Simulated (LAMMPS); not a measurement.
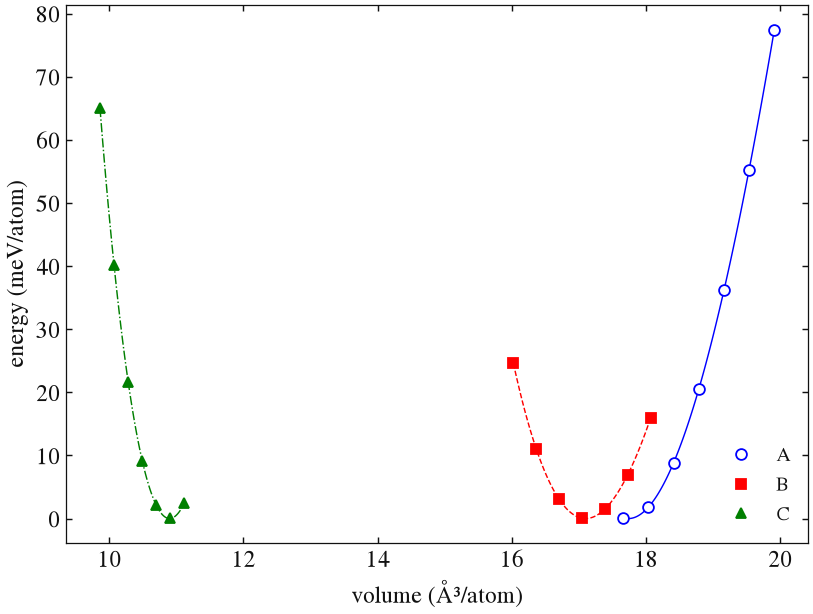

The figure shows the energy against volume, with one curve for each element, for Ag, Ni and Ta (all in space group Fm-3m (No. 225)). The labels are replaced by letters.

How it was computed, with LAMMPS 22 Jul 2025 update 4: interatomic potential or force field; energies at scaled volumes of the given cell, shape and fractions fixed unless a setting frees them, counted from the fit's minimum, third-order Birch-Murnaghan fit.

```json
{"setting": "method", "value": "EAM"}
{"setting": "potentials", "value": "Zhou04_create_eam"}
```

Which letter stands for which compound?

Answer. A: Ta; B: Ag; C: Ni.

Time and hardware: 3 timed runs behind this took 0.09 to 0.21 s of wall time each, on one thread of various Arm Neoverse and Intel Xeon processors. The hosts were shared, so the times are rough.
